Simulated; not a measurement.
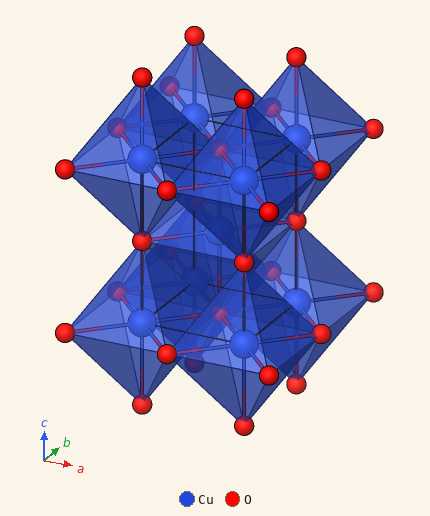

This polyhedral model is shown from a general direction. The frame is the conventional unit cell; atoms at its boundary are shown with their periodic copies. A few atoms beyond the faces are included.

Caption:

It has the composition CuO. It belongs to space group I4/mmm (No. 139) and has a body-centred tetragonal lattice. With Z = 2, the cell contains 2 Cu, 2 O. The polyhedra are CuO6 octahedra; they share corners and edges. The Cu atoms are each bonded to six O in a distorted octahedral arrangement. O is coordinated by six Cu in a distorted octahedral arrangement. Some metal-metal contacts may not be counted. The bonds build a three-dimensional framework.

The structure was taken from a structure listed in the Materials Project. The cell was then strained or its atoms displaced on purpose. It was run through an electronic-structure code as a DFT input.

At this level of theory the cell isn't at rest (compressed, at 15 GPa), so its distances can differ from those at equilibrium, the more so the softer the solid.

Timing: the PBE single point behind this (2 atoms in its input) needed 11 s on one thread (processor not recorded). The program was a development build.
